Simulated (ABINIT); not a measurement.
## Geometry relaxation of Sn (part 2 of 4)

The same run, continued: Sn (I4₁/amd, 2 atoms in the cell); Kohn-Sham DFT of a periodic cell, PBE with D2, JTH PAW PBE v2.0, no spin polarisation (ABINIT 10.8.3); cutoff 598.65 eV, 7×7×7 k-mesh, fermi-dirac of 0.05 eV. The structure derives from a Materials Project entry.

Geometry of the input (Å; fractional positions):
```
-2.9401  2.9401  1.5993
2.9401  -2.9401  1.5993
2.9401  2.9401  -1.5993
Sn 0.0000  0.0000  0.0000
Sn 0.7500  0.2500  0.5000
```

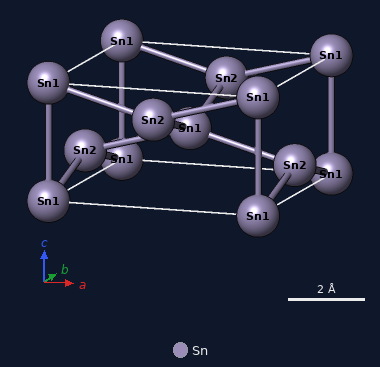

*The input geometry (ball-and-stick view of the cell 2 times as large as that of the calculation, set on its symmetry axes, seen slightly off an axis; atoms are numbered from 1 in the order of the input). An atom can appear more than once, as a periodic image.*

## What the program printed, continued
```
---SELF-CONSISTENT-FIELD CONVERGENCE--------------------------------------------

--- !BeginCycle
iteration_state: {dtset: 1, itime: 3, icycle: 1, }
solver: {iscf: 17, nstep: 100, nline: 4, wfoptalg: 10, }
tolerances: {tolvrs: 1.00E-09, }
...

     iter   Etot(hartree)      deltaE(h)  residm     nres2
 ETOT  1  -139.51668079563    -1.395E+02 3.100E-03 3.363E+01
 ETOT  2  -139.46488134301     5.180E-02 2.104E-04 1.632E+00
 ETOT  3  -139.46576359876    -8.823E-04 6.898E-05 5.846E-01
 ETOT  4  -139.46605636731    -2.928E-04 2.363E-05 3.251E-03
 ETOT  5  -139.46605665858    -2.913E-07 1.693E-05 4.410E-04
 ETOT  6  -139.46605687560    -2.170E-07 6.799E-06 2.024E-05
 ETOT  7  -139.46605691319    -3.759E-08 6.790E-06 1.371E-06
 ETOT  8  -139.46605691854    -5.349E-09 4.300E-06 3.313E-08
 ETOT  9  -139.46605691842     1.251E-10 4.247E-06 8.072E-09
 ETOT 10  -139.46605691843    -1.197E-11 2.656E-06 2.748E-10

 At SCF step   10       nres2   =  2.75E-10 < tolvrs=  1.00E-09 =>converged.

 Cartesian components of stress tensor (hartree/bohr^3)
  sigma(1 1)= -9.15573032E-06  sigma(3 2)=  0.00000000E+00
  sigma(2 2)= -9.15573032E-06  sigma(3 1)=  0.00000000E+00
  sigma(3 3)= -4.76404819E-05  sigma(2 1)=  0.00000000E+00

--- !ResultsGS
iteration_state: {dtset: 1, itime: 3, icycle: 1, }
comment   : Summary of ground state results
lattice_vectors:
- [ -5.4420704,   5.4420704,   3.0274668, ]
- [  5.4420704,  -5.4420704,   3.0274668, ]
- [  5.4420704,   5.4420704,  -3.0274668, ]
lattice_lengths: [   8.27030,    8.27030,    8.27030, ]
lattice_angles: [ 97.701,  97.701, 137.054, ] # degrees, (23, 13, 12)
lattice_volume:   3.5864740E+02
convergence: {deltae: -1.197E-11, res2:  2.748E-10, residm:  2.656E-06, diffor: null, }
etotal    :  -1.39466057E+02
entropy   :   0.00000000E+00
fermie    :   2.42591249E-01
cartesian_stress_tensor: # hartree/bohr^3
- [ -9.15573032E-06,   0.00000000E+00,   0.00000000E+00, ]
- [  0.00000000E+00,  -9.15573032E-06,   0.00000000E+00, ]
- [  0.00000000E+00,   0.00000000E+00,  -4.76404819E-05, ]
pressure_GPa:   6.4679E-01
xred      :
- [  2.5561E-28,   5.5467E-29,   5.3699E-29, Sn]
- [  7.5000E-01,   2.5000E-01,   5.0000E-01, Sn]
cartesian_forces: # hartree/bohr
- [  1.29880601E-28,   1.11326229E-28,  -3.33527016E-29, ]
- [ -1.29880601E-28,  -1.11326229E-28,   3.33527016E-29, ]
force_length_stats: {min:   1.74283971E-28, max:   1.74283971E-28, mean:   1.74283971E-28, }
...

 Integrated electronic density in atomic spheres:
 ------------------------------------------------
 Atom  Sphere_radius  Integrated_density
    1        2.51086         11.92495669
    2        2.51086         11.92495669

---OUTPUT-----------------------------------------------------------------------

 Cartesian coordinates (xcart) [bohr]
 -7.96983832173596E-28  1.38144697101996E-27  7.79218037309672E-28
 -7.46184801502899E-16  5.44207037599194E+00  1.51373338550819E+00
 Reduced coordinates (xred)
  2.55614351042597E-28  5.54671044355116E-29  5.36986016778429E-29
  7.50000000000000E-01  2.50000000000000E-01  5.00000000000000E-01
 Cartesian forces (fcart) [Ha/bohr]; max,rms= 1.29881E-28 1.00623E-28 (free atoms)
  1.29880600992631E-28  1.11326229422255E-28 -3.33527016167350E-29
 -1.29880600992631E-28 -1.11326229422255E-28  3.33527016167350E-29
 Gradient of E wrt nuclear positions in reduced coordinates (gred)
  2.01948391736579E-28 -2.13845024511982E-43 -1.41363874215605E-27
 -2.01948391736579E-28  1.96875486363904E-43  1.41363874215605E-27
 Scale of Primitive Cell (acell) [bohr]
  8.27029715331357E+00  8.27029715331357E+00  8.27029715331357E+00
 Real space primitive translations (rprimd) [bohr]
 -5.44207037599194E+00  5.44207037599194E+00  3.02746677101638E+00
  5.44207037599194E+00 -5.44207037599194E+00  3.02746677101638E+00
  5.44207037599194E+00  5.44207037599194E+00 -3.02746677101638E+00
 Unitary Cell Volume (ucvol) [Bohr^3]=  3.58647397568894E+02
 Angles (23,13,12)= [degrees]
  9.77010082202381E+01  9.77010082202381E+01  1.37053714744517E+02
 Lengths [Bohr]
  8.27029715331357E+00  8.27029715331357E+00  8.27029715331357E+00
 Stress tensor in cartesian coordinates (strten) [Ha/bohr^3]
 -9.15573031736415E-06  0.00000000000000E+00  0.00000000000000E+00
  0.00000000000000E+00 -9.15573031736935E-06  0.00000000000000E+00
  0.00000000000000E+00  0.00000000000000E+00 -4.76404819267709E-05
 Total energy (etotal) [Ha]= -1.39466056918427E+02

 Difference of energy with previous step (new-old):
           Absolute (Ha)=-4.41293E-04
           Relative     =-3.16417E-06

--- Iteration: ( 4/60) Internal Cycle: (1/1)
--------------------------------------------------------------------------------

---SELF-CONSISTENT-FIELD CONVERGENCE--------------------------------------------

--- !BeginCycle
iteration_state: {dtset: 1, itime: 4, icycle: 1, }
solver: {iscf: 17, nstep: 100, nline: 4, wfoptalg: 10, }
tolerances: {tolvrs: 1.00E-09, }
...

     iter   Etot(hartree)      deltaE(h)  residm     nres2
 ETOT  1  -139.46665518845    -1.395E+02 4.755E-06 3.812E-01
 ETOT  2  -139.46606154250     5.936E-04 2.203E-06 2.123E-02
 ETOT  3  -139.46607591838    -1.438E-05 8.502E-07 7.563E-03
 ETOT  4  -139.46607995814    -4.040E-06 1.414E-06 3.184E-05
 ETOT  5  -139.46608003489    -7.675E-08 4.635E-07 4.326E-06
 ETOT  6  -139.46608003777    -2.877E-09 9.634E-07 1.465E-07
 ETOT  7  -139.46608003811    -3.472E-10 3.296E-07 1.424E-08
 ETOT  8  -139.46608003813    -1.188E-11 7.230E-07 1.429E-10

 At SCF step    8       nres2   =  1.43E-10 < tolvrs=  1.00E-09 =>converged.

 Cartesian components of stress tensor (hartree/bohr^3)
  sigma(1 1)= -1.12707262E-06  sigma(3 2)=  0.00000000E+00
  sigma(2 2)= -1.12707262E-06  sigma(3 1)=  0.00000000E+00
  sigma(3 3)= -4.08534792E-05  sigma(2 1)=  0.00000000E+00

--- !ResultsGS
iteration_state: {dtset: 1, itime: 4, icycle: 1, }
comment   : Summary of ground state results
lattice_vectors:
- [ -5.4493363,   5.4493363,   3.0308537, ]
- [  5.4493363,  -5.4493363,   3.0308537, ]
- [  5.4493363,   5.4493363,  -3.0308537, ]
lattice_lengths: [   8.28110,    8.28110,    8.28110, ]
lattice_angles: [ 97.698,  97.698, 137.062, ] # degrees, (23, 13, 12)
lattice_volume:   3.6000802E+02
convergence: {deltae: -1.188E-11, res2:  1.429E-10, residm:  7.230E-07, diffor: null, }
etotal    :  -1.39466080E+02
entropy   :   0.00000000E+00
fermie    :   2.41013314E-01
cartesian_stress_tensor: # hartree/bohr^3
- [ -1.12707262E-06,   0.00000000E+00,   0.00000000E+00, ]
- [  0.00000000E+00,  -1.12707262E-06,   0.00000000E+00, ]
- [  0.00000000E+00,   0.00000000E+00,  -4.08534792E-05, ]
pressure_GPa:   4.2276E-01
xred      :
- [  2.2767E-28,   3.9259E-29,   6.7937E-29, Sn]
- [  7.5000E-01,   2.5000E-01,   5.0000E-01, Sn]
cartesian_forces: # hartree/bohr
- [  2.77944479E-29,   1.38972240E-28,   1.99892586E-28, ]
- [ -2.77944479E-29,  -1.38972240E-28,  -1.99892586E-28, ]
force_length_stats: {min:   2.45036448E-28, max:   2.45036448E-28, mean:   2.45036448E-28, }
...

 Integrated electronic density in atomic spheres:
 ------------------------------------------------
 Atom  Sphere_radius  Integrated_density
    1        2.51086         11.92583322
    2        2.51086         11.92583322

---OUTPUT-----------------------------------------------------------------------

 Cartesian coordinates (xcart) [bohr]
 -6.56479050170186E-28  1.39690398261543E-27  6.03104307777736E-28
 -7.46588140649597E-16  5.44933628811503E+00  1.51542682889858E+00
 Reduced coordinates (xred)
  2.27666069710695E-28  3.92593606896318E-29  6.79371664086970E-29
  7.50000000000000E-01  2.50000000000000E-01  5.00000000000000E-01
 Cartesian forces (fcart) [Ha/bohr]; max,rms= 1.99893E-28 1.41472E-28 (free atoms)
  2.77944479463986E-29  1.38972239731993E-28  1.99892585922499E-28
 -2.77944479463986E-29 -1.38972239731993E-28 -1.99892585922499E-28
 Gradient of E wrt nuclear positions in reduced coordinates (gred)
 -1.21169035041947E-27 -6.47808988421590E-45 -3.02922587604868E-28
  1.21169035041947E-27  6.47808988421590E-45  3.02922587604869E-28
 Scale of Primitive Cell (acell) [bohr]
  8.28109931451840E+00  8.28109931451839E+00  8.28109931451839E+00
 Real space primitive translations (rprimd) [bohr]
 -5.44933628811503E+00  5.44933628811503E+00  3.03085365779715E+00
  5.44933628811503E+00 -5.44933628811503E+00  3.03085365779715E+00
  5.44933628811503E+00  5.44933628811503E+00 -3.03085365779715E+00
 Unitary Cell Volume (ucvol) [Bohr^3]=  3.60008022070697E+02
 Angles (23,13,12)= [degrees]
  9.76981081390363E+01  9.76981081390363E+01  1.37062151878623E+02
 Lengths [Bohr]
  8.28109931451840E+00  8.28109931451839E+00  8.28109931451839E+00
 Stress tensor in cartesian coordinates (strten) [Ha/bohr^3]
 -1.12707262041496E-06  0.00000000000000E+00  0.00000000000000E+00
  0.00000000000000E+00 -1.12707262041496E-06  0.00000000000000E+00
  0.00000000000000E+00  0.00000000000000E+00 -4.08534792279529E-05
 Total energy (etotal) [Ha]= -1.39466080038126E+02

 Difference of energy with previous step (new-old):
           Absolute (Ha)=-2.31197E-05
           Relative     =-1.65773E-07

--- Iteration: ( 5/60) Internal Cycle: (1/1)
--------------------------------------------------------------------------------

---SELF-CONSISTENT-FIELD CONVERGENCE--------------------------------------------

--- !BeginCycle
iteration_state: {dtset: 1, itime: 5, icycle: 1, }
solver: {iscf: 17, nstep: 100, nline: 4, wfoptalg: 10, }
tolerances: {tolvrs: 1.00E-09, }
...

     iter   Etot(hartree)      deltaE(h)  residm     nres2
 ETOT  1  -139.46821275609    -1.395E+02 3.651E-06 1.421E+00
 ETOT  2  -139.46608347408     2.129E-03 4.034E-06 8.256E-02
 ETOT  3  -139.46612515563    -4.168E-05 1.335E-06 2.641E-02
 ETOT  4  -139.46613663093    -1.148E-05 1.092E-06 1.912E-04
 ETOT  5  -139.46613663331    -2.375E-09 1.404E-07 1.928E-05
 ETOT  6  -139.46613664403    -1.072E-08 4.053E-07 8.093E-07
 ETOT  7  -139.46613664602    -1.995E-09 9.676E-08 6.464E-08
 ETOT  8  -139.46613664625    -2.320E-10 2.494E-07 5.085E-10

 At SCF step    8       nres2   =  5.09E-10 < tolvrs=  1.00E-09 =>converged.

 Cartesian components of stress tensor (hartree/bohr^3)
  sigma(1 1)=  8.33882919E-06  sigma(3 2)=  0.00000000E+00
  sigma(2 2)=  8.33882919E-06  sigma(3 1)=  0.00000000E+00
  sigma(3 3)= -2.08106627E-05  sigma(2 1)=  0.00000000E+00

--- !ResultsGS
iteration_state: {dtset: 1, itime: 5, icycle: 1, }
comment   : Summary of ground state results
lattice_vectors:
- [ -5.4542835,   5.4542835,   3.0466325, ]
- [  5.4542835,  -5.4542835,   3.0466325, ]
- [  5.4542835,   5.4542835,  -3.0466325, ]
lattice_lengths: [   8.29339,    8.29339,    8.29339, ]
lattice_angles: [ 97.756,  97.756, 136.895, ] # degrees, (23, 13, 12)
lattice_volume:   3.6253963E+02
convergence: {deltae: -2.320E-10, res2:  5.085E-10, residm:  2.494E-07, diffor: null, }
etotal    :  -1.39466137E+02
entropy   :   0.00000000E+00
fermie    :   2.38053763E-01
cartesian_stress_tensor: # hartree/bohr^3
- [  8.33882919E-06,   0.00000000E+00,   0.00000000E+00, ]
- [  0.00000000E+00,   8.33882919E-06,   0.00000000E+00, ]
- [  0.00000000E+00,   0.00000000E+00,  -2.08106627E-05, ]
pressure_GPa:   4.0532E-02
xred      :
- [  2.9051E-28,   8.1185E-29,   1.3273E-28, Sn]
- [  7.5000E-01,   2.5000E-01,   5.0000E-01, Sn]
cartesian_forces: # hartree/bohr
- [ -8.33077120E-29,  -8.33077120E-29,   0.00000000E+00, ]
- [  8.33077120E-29,   8.33077120E-29,   0.00000000E+00, ]
force_length_stats: {min:   1.17814896E-28, max:   1.17814896E-28, mean:   1.17814896E-28, }
...

 Integrated electronic density in atomic spheres:
 ------------------------------------------------
 Atom  Sphere_radius  Integrated_density
    1        2.51086         11.91795460
    2        2.51086         11.91795460

---OUTPUT-----------------------------------------------------------------------

 Cartesian coordinates (xcart) [bohr]
 -4.17770488907555E-28  1.86562120163357E-27  7.28037237561257E-28
  5.85404861842481E-16  5.45428352938130E+00  1.52331625366533E+00
 Reduced coordinates (xred)
  2.90505776021298E-28  8.11848195436156E-29  1.32726022118825E-28
  7.50000000000000E-01  2.50000000000000E-01  5.00000000000000E-01
 Cartesian forces (fcart) [Ha/bohr]; max,rms= 8.33077E-29 6.80205E-29 (free atoms)
 -8.33077119954644E-29 -8.33077119954644E-29  0.00000000000000E+00
  8.33077119954644E-29  8.33077119954644E-29  0.00000000000000E+00
 Gradient of E wrt nuclear positions in reduced coordinates (gred)
 -1.25370212646166E-43  1.25370212646166E-43  9.08767762814606E-28
 -2.54575221403360E-44  2.54575221403360E-44 -9.08767762814606E-28
 Scale of Primitive Cell (acell) [bohr]
  8.29339419492913E+00  8.29339419492913E+00  8.29339419492913E+00
 Real space primitive translations (rprimd) [bohr]
 -5.45428352938130E+00  5.45428352938130E+00  3.04663250733066E+00
  5.45428352938130E+00 -5.45428352938130E+00  3.04663250733066E+00
  5.45428352938130E+00  5.45428352938130E+00 -3.04663250733066E+00
 Unitary Cell Volume (ucvol) [Bohr^3]=  3.62539626619873E+02
 Angles (23,13,12)= [degrees]
  9.77557760348942E+01  9.77557760348942E+01  1.36894640620307E+02
 Lengths [Bohr]
  8.29339419492913E+00  8.29339419492913E+00  8.29339419492913E+00
 Stress tensor in cartesian coordinates (strten) [Ha/bohr^3]
  8.33882918731786E-06  0.00000000000000E+00  0.00000000000000E+00
  0.00000000000000E+00  8.33882918731613E-06  0.00000000000000E+00
  0.00000000000000E+00  0.00000000000000E+00 -2.08106627411393E-05
 Total energy (etotal) [Ha]= -1.39466136646254E+02

 Difference of energy with previous step (new-old):
           Absolute (Ha)=-5.66081E-05
           Relative     =-4.05892E-07

--- Iteration: ( 6/60) Internal Cycle: (1/1)
--------------------------------------------------------------------------------

---SELF-CONSISTENT-FIELD CONVERGENCE--------------------------------------------

--- !BeginCycle
iteration_state: {dtset: 1, itime: 6, icycle: 1, }
solver: {iscf: 17, nstep: 100, nline: 4, wfoptalg: 10, }
tolerances: {tolvrs: 1.00E-09, }
...

     iter   Etot(hartree)      deltaE(h)  residm     nres2
 ETOT  1  -139.46691406637    -1.395E+02 8.515E-06 6.309E-01
 ETOT  2  -139.46618348729     7.306E-04 4.845E-07 4.152E-02
 ETOT  3  -139.46616894513     1.454E-05 2.630E-06 5.784E-03
 ETOT  4  -139.46616848526     4.599E-07 1.139E-06 1.413E-04
 ETOT  5  -139.46616845276     3.249E-08 7.488E-07 8.363E-06
 ETOT  6  -139.46616845835    -5.592E-09 4.333E-06 2.379E-07
 ETOT  7  -139.46616845890    -5.454E-10 2.898E-06 1.773E-08
 ETOT  8  -139.46616845895    -5.215E-11 1.969E-05 4.321E-10

 At SCF step    8       nres2   =  4.32E-10 < tolvrs=  1.00E-09 =>converged.

 Cartesian components of stress tensor (hartree/bohr^3)
  sigma(1 1)=  6.10643688E-06  sigma(3 2)=  0.00000000E+00
  sigma(2 2)=  6.10643688E-06  sigma(3 1)=  0.00000000E+00
  sigma(3 3)= -1.82245254E-06  sigma(2 1)=  0.00000000E+00

--- !ResultsGS
iteration_state: {dtset: 1, itime: 6, icycle: 1, }
comment   : Summary of ground state results
lattice_vectors:
- [ -5.4472330,   5.4472330,   3.0646527, ]
- [  5.4472330,  -5.4472330,   3.0646527, ]
- [  5.4472330,   5.4472330,  -3.0646527, ]
lattice_lengths: [   8.29077,    8.29077,    8.29077, ]
lattice_angles: [ 97.853,  97.853, 136.612, ] # degrees, (23, 13, 12)
lattice_volume:   3.6374175E+02
convergence: {deltae: -5.215E-11, res2:  4.321E-10, residm:  1.969E-05, diffor: null, }
etotal    :  -1.39466168E+02
entropy   :   0.00000000E+00
fermie    :   2.36622069E-01
cartesian_stress_tensor: # hartree/bohr^3
- [  6.10643688E-06,   0.00000000E+00,   0.00000000E+00, ]
- [  0.00000000E+00,   6.10643688E-06,   0.00000000E+00, ]
- [  0.00000000E+00,   0.00000000E+00,  -1.82245254E-06, ]
pressure_GPa:  -1.0190E-01
xred      :
- [  2.9319E-28,   6.2416E-29,   1.7488E-28, Sn]
- [  7.5000E-01,   2.5000E-01,   5.0000E-01, Sn]
cartesian_forces: # hartree/bohr
- [  1.85367867E-29,  -3.70735733E-29,   3.29480065E-29, ]
- [ -1.85367867E-29,   3.70735733E-29,  -3.29480065E-29, ]
force_length_stats: {min:   5.29493478E-29, max:   5.29493478E-29, mean:   5.29493478E-29, }
...

 Integrated electronic density in atomic spheres:
 ------------------------------------------------
 Atom  Sphere_radius  Integrated_density
    1        2.51086         11.91304684
    2        2.51086         11.91304684

---OUTPUT-----------------------------------------------------------------------
```

Cost: the PBE+D2 cell relaxation behind this (2 atoms in its input) needed 6.7 min of wall time on one thread of Arm Neoverse V1. Command: `abinit run.abi > log 2>&1`. The host was shared, so the time is rough.
